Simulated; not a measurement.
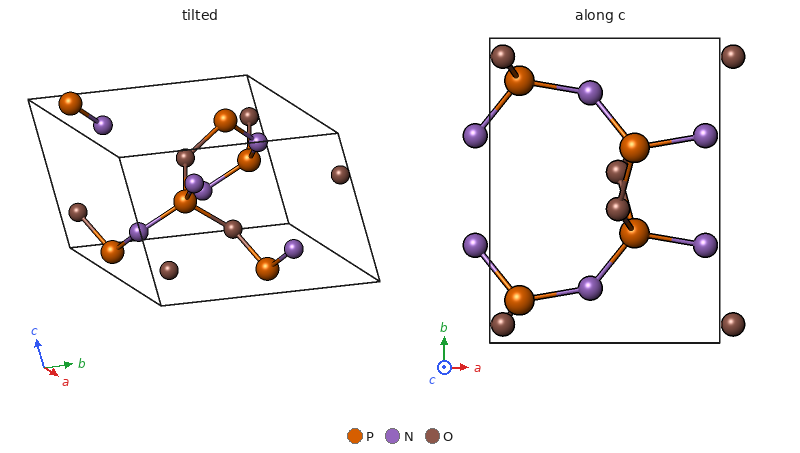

An orthographic ball-and-stick view of the structure, slightly off an axis and along the c axis. One conventional unit cell is framed, with atoms on its boundary repeated.

PNO, space group Cc (No. 9), a = 6.554 Å, b = 6.571 Å, c = 4.619 Å, α = 90.00°, β = 130.81°, γ = 90.00°. Its origin is a structure listed in the Materials Project. Earlier steps of the study, as a rule a relaxation of our own, may have changed the cell and positions, so they can lie some per cent off the listed ones. A calculation with the program used it as input.

This one geometry was computed with an electronic-structure code (DFT, plane waves, PAW) at six levels of theory: LC-wPBE, dielectric-dependent PBE0 (fraction 1/eps_inf of PBE), r2SCAN, PBE0, HSE06 and PBE. It was relaxed beforehand with r2SCAN.

Question: Which level gives the highest pressure at this volume, and what does that say about its equilibrium volume?

Answer: Highest: PBE (6.1 GPa), which points to the largest equilibrium volume. Lowest, with the smallest volume: LC-wPBE (-2.5 GPa) and dielectric-dependent PBE0 (fraction 1/eps_inf of PBE) (-2.4 GPa). Levels within 0.5 GPa of each other can't be told apart.

Question: How does the band gap change with the level of theory?

Answer: PBE: a gap of 5.17 eV, indirect; r2SCAN: a gap of 5.77 eV, indirect; HSE06: a gap of 6.71 eV, indirect; PBE0: a gap of 7.48 eV, indirect; dielectric-dependent PBE0 (fraction 1/eps_inf of PBE): a gap of 8.11 eV, indirect; LC-wPBE: a gap of 12.30 eV, indirect.

Question: Collect the results in a table.

Answer:
| level | cutoff (eV) | k-mesh of the run's cell | gap (eV) | pressure (GPa) |
| --- | --- | --- | --- | --- |
| LC-wPBE | 420 | 4×4×4 | 12.30 | -2.5 |
| dielectric-dependent PBE0 (fraction 1/eps_inf of PBE) | 420 | 4×4×4 | 8.11 | -2.4 |
| r2SCAN | 500 | 6×6×8 | 5.77 | 0.0 |
| PBE0 | 420 | 4×4×4 | 7.48 | -0.7 |
| HSE06 | 420 | 4×4×4 | 6.71 | -0.6 |
| PBE | 420 | 6×6×8 | 5.17 | 6.1 |

Gaps are taken on the k-mesh, the band path or extra points of each run.

Run times: 6 timed runs behind this (inputs of 6 atoms) needed 6.6 to 64 s of wall time each (median 35 s), on 4 threads of Arm Neoverse V1. For example: PBE band structure, 6.6 s; r2SCAN single point, 11 s; LC-wPBE single point, 28 s; PBE0 single point, 42 s; HSE06 single point, 43 s. Launch command: `dft run input.yaml --threads 4 --pin off --max-ram 5529MiB --backend cpu --events-out ev --progress --plain --runs-dir out`. This isn't a like-for-like benchmark. The hosts were shared with other jobs. The program was a development build.
